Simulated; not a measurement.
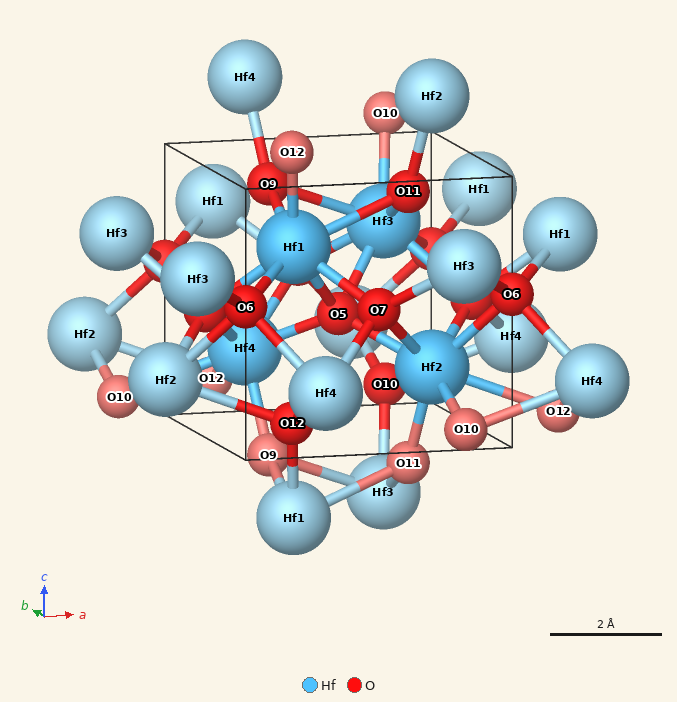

**Figure 1.** The input geometry (ball-and-stick view of the cell of the calculation, seen slightly off an axis; neighbours outside the cell are drawn fainter; atoms are numbered from 1 in the order of the input). An atom can appear more than once, as a periodic image.

HfO₂: band-structure calculation (part 1 of 2)

System: HfO₂ (P2₁2₁2, 12 atoms in the cell).
Method: DFT, PBE, plane waves, PAW, no spin polarisation.

The structure derives from a Materials Project entry. The geometry comes from this level: r2SCAN. Figures and captions count atoms from 1; the log counts them from 0 in places.

**Input file**
```yaml
crystal:
  lattice:
    - [5.0074302567, 0.0, 0.0]
    - [0.0, 5.2506123598, 0.0]
    - [0.0, 0.0, 4.9587360814]
  atoms:
    - { symbol: Hf, position: [0.2656801745, 0.2818579085, 0.7281510648] }
    - { symbol: Hf, position: [0.7656801745, 0.2181420915, 0.2718489352] }
    - { symbol: Hf, position: [0.7343198255, 0.7181420915, 0.7281510648] }
    - { symbol: Hf, position: [0.2343198255, 0.7818579085, 0.2718489352] }
    - { symbol: O, position: [0.5, 0.5, 0.434032345] }
    - { symbol: O, position: [0.0, 0.0, 0.565967655] }
    - { symbol: O, position: [0.5, 0.0, 0.5325450257] }
    - { symbol: O, position: [0.0, 0.5, 0.4674549743] }
    - { symbol: O, position: [0.2825575826, 0.6446936402, 0.8986877557] }
    - { symbol: O, position: [0.7825575826, 0.8553063598, 0.1013122443] }
    - { symbol: O, position: [0.7174424174, 0.3553063598, 0.8986877557] }
    - { symbol: O, position: [0.2174424174, 0.1446936402, 0.1013122443] }
kpoints:
  mp_grid: { grid: [6, 6, 6] }
  band_path:
    path:
      - [[0.0, 0.0, 0.0], [0.5, 1.288505291599e-18, 3.662577946155e-34], [0.5, 0.5, -6.645300963944e-34], [-1.75675069464e-34, 0.5, -1.03078789101e-33], [0.0, 0.0, 0.0], [-1.209671294442e-50, -1.423128105696e-49, 0.5], [0.5, 1.288505291599e-18, 0.5], [0.5, 0.5, 0.5], [-1.412107892244e-34, 0.5, 0.5], [-1.209671294442e-50, -1.423128105696e-49, 0.5]]
      - [[0.5, 1.288505291599e-18, 3.662577946155e-34], [0.5, 1.288505291599e-18, 0.5]]
      - [[-1.75675069464e-34, 0.5, -1.03078789101e-33], [-1.412107892244e-34, 0.5, 0.5]]
      - [[0.5, 0.5, -6.645300963944e-34], [0.5, 0.5, 0.5]]
    npoints: 10
hamiltonian:
  xc: pbe
scf:
  occupations: { method: fermi_dirac, width: 0.02 }
  n_extra_bands: 7
output:
  forces: true
  stress: true
  eigenvalues: true
  write_density: true
  write_potential: true
  elf: true
  volumetric_format: npy
```

Hardware: 1 × NVIDIA H100 80GB HBM3, 2 threads of AMD EPYC (Zen 3), 144 GiB of memory available, shared host.

**The program's output**
```
scf.n_extra_bands = 7 over 76 filled bands (N_el = 152.0): the run solves 83 bands
Engine: dft, x86_64-unknown-linux-gnu
Pseudopotentials: kind: paw
Pseudopotential: Hf, paw, valence charge 26, recommended cutoff 420 eV (normal), Hf.paw
Pseudopotential: O, paw, valence charge 6, recommended cutoff 420 eV (normal), O.paw
Functional definition: PBE
  parameter kappa = 0.804
  parameter beta = 0.06672455060314922
  exchange = pbe_x(kappa = kappa, mu = beta*pi^2/3)
  correlation = pbe_c(beta = beta)
Crystal: 12 atoms, lattice volume = 130.375 Å³
Basis set: ecut = 420 eV, 2577 PW (Γ), exchange–correlation on 72×72×72 points (8 copies of the dense FFT grid, shifted against one another)
Bands: 83, of which v1, the nominal top of the filled ones, is band 76 counted from 1 (75 counted from 0)
Symmetry: 4 space group operations
Space group: P21212 (ITA 18), of the structure as read, at distance tolerance 5.1e-5 Å
k-points: 64 of 216 (time reversal used)
Non-local potential: Hf, projectors of the file, l = 0: 3, l = 1: 2, l = 2: 2, l = 3: 3
Non-local potential: O, projectors of the file, l = 0: 2, l = 1: 2, l = 2: 1
PAW form: soft (Blöchl's): semilocal exchange-correlation on the pseudo side does not see the compensation charge
PAW one-centre angular grid: Hf, 590 points (default); XC on 64 Gauss nodes
PAW one-centre angular grid: O, 110 points (default); XC on 64 Gauss nodes
Initial density: superposition of atomic densities (neutral atoms: chi_scale 0, normalization atom), corrected by the library's trained network
Initial wavefunctions: pseudopotential atomic-orbital guess
Functional: x = pbe(κ = 0.804, μ = 0.2195149727645171), c = pbe(β = 0.06672455060314922)
SCF iter   1: F=—  HF=-67445.590216 eV  |F-HF|=—  |Δ(HF+E_count)|=         —  Δρ=3.54e-3  dr2=7.55e-3  ethr=1.77e-3  ⟨swp⟩=6.0  Hψ=17514  notcnv=0
preconditioner: auto → Resta (q_TF=auto, 2.799 Å⁻¹)  ε∞=6.2  [insulator: Δε(μ)=4.178 eV  Ē_g=17.120 eV  σ=0.020 eV  W_gap=1.00  n_scr=44 (ndim 8)  ℏωp=39.0 eV  f_vac=0.010  D(μ)=0.00/eV (n_scr^D=0)  ε∞_Penn≈6.2]
SCF iter   2: F=—  HF=-67445.590501 eV  |F-HF|=—  |Δ(HF+E_count)|=   2.84e-4  Δρ=1.75e-3  dr2=1.24e-3  ethr=4.97e-6  ⟨swp⟩=2.0  Hψ=10688  notcnv=0  defer=128
SCF iter   3: F=—  HF=-67445.592081 eV  |F-HF|=—  |Δ(HF+E_count)|=   1.58e-3  Δρ=6.43e-4  dr2=2.96e-4  ethr=8.18e-7  ⟨swp⟩=2.0  Hψ=9817  notcnv=0  defer=128
SCF iter   4: F=—  HF=-67445.592791 eV  |F-HF|=—  |Δ(HF+E_count)|=   7.10e-4  Δρ=1.47e-4  dr2=2.61e-5  ethr=1.95e-7  ⟨swp⟩=2.0  Hψ=8770  notcnv=0  defer=128
SCF iter   5: F=—  HF=-67445.592136 eV  |F-HF|=—  |Δ(HF+E_count)|=   6.55e-4  Δρ=7.24e-5  dr2=6.09e-6  ethr=1.72e-8  ⟨swp⟩=2.0  Hψ=9814  notcnv=0  defer=128
SCF iter   6: F=—  HF=-67445.592134 eV  |F-HF|=—  |Δ(HF+E_count)|=   1.61e-6  Δρ=2.62e-5  dr2=8.97e-7  ethr=4.01e-9  ⟨swp⟩=2.0  Hψ=9813  notcnv=0  defer=128
SCF iter   7: F=—  HF=-67445.592134 eV  |F-HF|=—  |Δ(HF+E_count)|=   2.33e-7  Δρ=9.35e-6  dr2=1.23e-7  ethr=5.90e-10  ⟨swp⟩=2.0  Hψ=8541  notcnv=0  defer=128
SCF iter   8: F=-67445.592134 eV  HF=-67445.592134 eV  |F-HF|=3.45e-9  |Δ(HF+E_count)|=   2.31e-9  Δρ=4.24e-6  dr2=2.07e-8  ethr=6.58e-11  ⟨swp⟩=14.9  Hψ=61666  notcnv=0
SCF 1 converged in 8 iterations: F = -67445.592134 eV  dr2 = 2.07e-8
  greatest PAW one-centre occupation: 0.999 electrons in one spin orbital (limit 2), on the Hf atom at site 3 (counted from 0), in its partial waves of l = 0
```

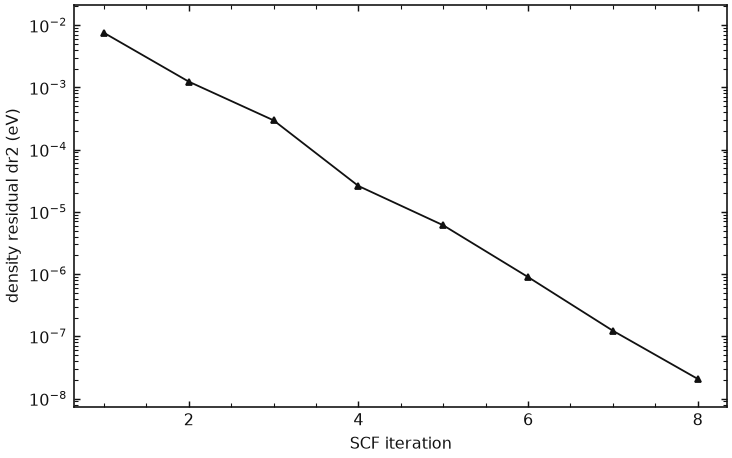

**Figure 2.** Convergence of the self-consistent field: density residual dr2 against the SCF iteration. The residual falls at every step.

```
NSCF: frozen V_eff on 124 k-points
SCF converged after 8 iterations
Free energy (F): -67445.592134 eV
Harris-Foulkes:  -67445.592134 eV  (|F-HF|=3.45e-9)
Internal energy: -67445.592134 eV  (E = F + TS)
E sigma→0 (E₀):  -67445.592134 eV
Fermi energy:    17.540069 eV
--- Per-component energies (eV) ---
  E_band       = 198.074116
  E_kinetic    = 3092.469273
  E_local      = -23087.733453  (includes V_loc(G=0)·N_el)
  E_nonlocal   = -4587.354478
  E_hartree    = 10594.206912
  E_xc         = -1792.429251
  E_vxc        = -1821.054551  (∫ρ·V_xc dr)
  E_paw        = -28974.234149  (= ΣΔE_a)
  E_vpaw       = 5413.309130  (= ΣTr[D̂ρ^β])
  E_aug_tail   = 0.019876  (compensation charges beyond the density's cutoff)
  E_ewald      = -22690.536865
  E_smearing   = -0.000000  (= −TS)
  E_closure    = 0.000000  (closes the sum)
  Σ components = -67445.592134   (vs F -67445.592134, Δ=0.00e0)
--- Forces (eV/Å), atoms counted from 1 ---
  atom   1  Hf    -0.01384828    -0.00896033     0.00151746
  atom   2  Hf    -0.01384828     0.00896033    -0.00151746
  atom   3  Hf     0.01384828     0.00896033     0.00151746
  atom   4  Hf     0.01384828    -0.00896033    -0.00151746
  atom   5  O      0.00000000     0.00000000    -0.08399892
  atom   6  O      0.00000000    -0.00000000     0.08399892
  atom   7  O      0.00000000     0.00000000     0.02067392
  atom   8  O      0.00000000     0.00000000    -0.02067392
  atom   9  O     -0.00023567     0.05694133    -0.07838801
  atom  10  O     -0.00023567    -0.05694133     0.07838801
  atom  11  O      0.00023567    -0.05694133    -0.07838801
  atom  12  O      0.00023567     0.05694133     0.07838801
  max |Σ_I F_I| component: 1.04e-17 eV/Å
--- Stress (GPa, compression-positive) ---
        5.388886       0.000000       0.000000
        0.000000       6.277409       0.000000
        0.000000       0.000000       6.304601
  P = ⅓ Tr σ = 5.9903 GPa (59.903 kbar)
--- Band table (eV; the first three rows and the last of 64) ---
  k-point 0: bands = ["-45.0010", "-44.9790", "-44.9781", "-44.9765", "-14.0790", "-14.0718", "-14.0618", "-13.8031", "-13.7733", "-13.7438", "-13.7402", "-13.7398", "-13.6755", "-13.6003", "-13.5873", "-13.5433", "-2.9038", "-1.6449", "-1.2764", "-1.1689", "-0.6470", "-0.5932", "-0.3912", "-0.3136", "5.0985", "5.1013", "5.1199", "5.1214", "5.1221", "5.1283", "5.1310", "5.1355", "5.1370", "5.1389", "5.1442", "5.1455", "5.1483", "5.1542", "5.1584", "5.1585", "5.1682", "5.1700", "5.1724", "5.1737", "5.1807", "5.1851", "5.1860", "5.2123", "5.2152", "5.2267", "5.2270", "5.2613", "10.0267", "10.0880", "10.5909", "11.0266", "11.0706", "11.4796", "11.7253", "12.0925", "12.4141", "12.4225", "12.7425", "12.9002", "13.2333", "13.3685", "13.5834", "13.7755", "13.8242", "14.1518", "14.5494", "14.5583", "14.7283", "15.0891", "15.2797", "15.2942", "19.6166", "20.7018", "20.7067", "21.0022", "21.2421", "21.6608", "21.8944"]
  k-point 1: bands = ["-45.0000", "-44.9792", "-44.9790", "-44.9765", "-14.0678", "-14.0481", "-14.0406", "-13.8028", "-13.7723", "-13.7538", "-13.7514", "-13.7208", "-13.6978", "-13.6342", "-13.5923", "-13.5527", "-2.7900", "-1.6117", "-1.2743", "-1.1517", "-0.6205", "-0.5736", "-0.5313", "-0.3522", "5.1011", "5.1024", "5.1190", "5.1217", "5.1262", "5.1270", "5.1289", "5.1356", "5.1364", "5.1386", "5.1405", "5.1464", "5.1516", "5.1543", "5.1549", "5.1569", "5.1647", "5.1695", "5.1712", "5.1765", "5.1776", "5.1853", "5.1901", "5.2112", "5.2166", "5.2292", "5.2318", "5.2602", "10.1043", "10.1924", "10.3256", "10.9765", "11.0212", "11.4406", "11.5566", "12.1407", "12.2453", "12.5318", "12.8862", "12.9483", "13.2744", "13.4230", "13.5578", "13.7415", "13.9485", "14.3488", "14.4881", "14.6239", "14.7908", "14.8184", "15.2606", "15.3386", "19.7280", "20.3791", "20.9411", "20.9486", "21.1920", "21.3654", "21.7710"]
  k-point 2: bands = ["-44.9974", "-44.9817", "-44.9789", "-44.9765", "-14.0432", "-13.9944", "-13.9753", "-13.8069", "-13.7769", "-13.7741", "-13.7528", "-13.7430", "-13.7200", "-13.7016", "-13.6019", "-13.5757", "-2.5136", "-1.5459", "-1.2621", "-1.1042", "-0.8530", "-0.5644", "-0.5367", "-0.4558", "5.1056", "5.1084", "5.1186", "5.1227", "5.1244", "5.1244", "5.1320", "5.1324", "5.1369", "5.1378", "5.1380", "5.1489", "5.1492", "5.1499", "5.1536", "5.1570", "5.1584", "5.1702", "5.1707", "5.1742", "5.1779", "5.1858", "5.1905", "5.2128", "5.2227", "5.2327", "5.2418", "5.2563", "9.9343", "10.1212", "10.5652", "10.8146", "10.9815", "11.3284", "11.3755", "11.9936", "12.3155", "12.5000", "12.8721", "13.0731", "13.3299", "13.4990", "13.6315", "13.9297", "14.1026", "14.1706", "14.3803", "14.5947", "14.7095", "15.0137", "15.3243", "15.4204", "19.7260", "20.4569", "20.7279", "20.8960", "21.1107", "21.2041", "21.4254"]
```

Time and hardware: the PBE band structure behind this (12 atoms in its input) took 18 s on one NVIDIA H100 GPU, with 2 threads of AMD EPYC 7R13 (Zen 3). The machine was shared with other jobs. The program was a development build.
